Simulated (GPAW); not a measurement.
System: Ga (space group Cmcm).

Method: PAW DFT in plane waves, on a grid or in atomic orbitals, no spin polarisation; energies at scaled volumes of the given cell, shape and fractions fixed, counted from the fit's minimum, third-order Birch-Murnaghan fit (GPAW 26.7.0). All runs: no spin polarisation.

| setting | value |
| --- | --- |
| occupations | Fermi–Dirac |
| smearing width | 0.05 eV |
| wave cutoff | 600 eV |

Settings that differ: LDA: k mesh 6×6×5, potentials GPAW-PAW-data-sets-(gpaw-data-1.2.1); PBEsol: k mesh 7×7×6, potentials PAW-data-sets-made-by gpaw-setup-for-the-functional; r2SCAN: k mesh 6×6×5, potentials GPAW-PAW-data-sets-(gpaw-data-1.2.1).

What does the calculation give for the pressure against volume, with one curve for each functional? The cases: LDA; PBEsol; r2SCAN.

The fitted equilibrium volumes, smallest first, are LDA 19.414, r2SCAN 20.101, PBEsol 20.192 Å³/atom. The fitted bulk moduli, smallest first, are PBEsol 58.2, r2SCAN 61.8, LDA 63.8 GPa. For LDA, the pressure falls from 2.51 GPa at volume 18.73 Å³/atom to −4.26 GPa at 21.13 Å³/atom, and changes sign near 19.42 Å³/atom. For PBEsol, the pressure falls from 5.26 GPa at volume 18.73 Å³/atom to −2.34 GPa at 21.13 Å³/atom, and changes sign near 20.20 Å³/atom. For r2SCAN, the pressure falls from 5.21 GPa at volume 18.73 Å³/atom to −2.69 GPa at 21.13 Å³/atom, and changes sign near 20.10 Å³/atom.

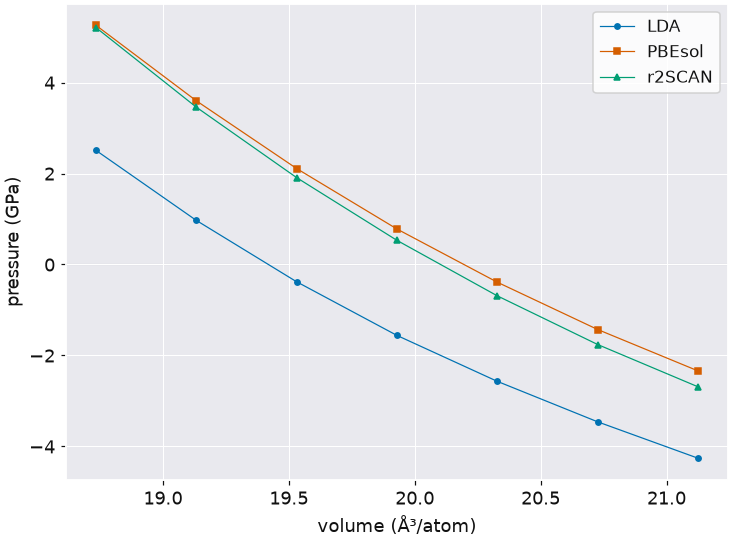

Keep in mind: the atomic fractions, and in a volume scan the shape, are frozen while scaling, which makes layered, chain and framework solids too stiff.

Wall times with 4 atoms in the input: LDA equation of state, 2.1 min on one thread of Intel Xeon 6975P-C (Granite Rapids); PBEsol equation of state, 3.7 min on one thread of Intel Xeon 6975P-C (Granite Rapids); r2SCAN equation of state, 16 min on one thread of Intel Xeon Platinum 8488C (Sapphire Rapids). The times give a sense of scale, and aren't a controlled comparison. The hosts were shared with other jobs.
